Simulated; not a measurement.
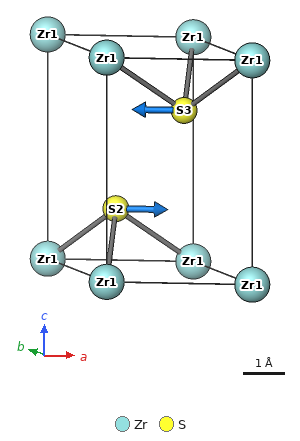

One vibrational mode of solid ZrS$_{2}$ relaxed at 1 GPa at the zone centre. The blue arrows give the relative displacements of the atoms. A ball-and-stick model of the cell of the calculation, seen slightly off an axis.

Theory: DFT LDA, scalar-relativistic, plane waves, PAW. (plane-wave cutoff 420 eV; k-point mesh 12 × 12 × 6; occupations fixed; target pressure 1 GPa; no spin polarisation)

Frequencies are those without the non-analytic (LO–TO) term.

**Give the symmetry, activity and frequency of this mode.**

This is the E_g mode (doubly degenerate; one member of the set is drawn) at 257 cm⁻¹, optical level 2 of 4, counted from below, Raman-active by symmetry. The Zr atoms stay at rest; atoms of one kind move against one another, with no net shift of their sublattice.

Cost: the LDA phonon run behind this needed 2.6 min of wall time on one thread of Intel Xeon Platinum 8488C (Sapphire Rapids), with a peak memory of 1.3 GiB. The host was shared, and the program was a development build.
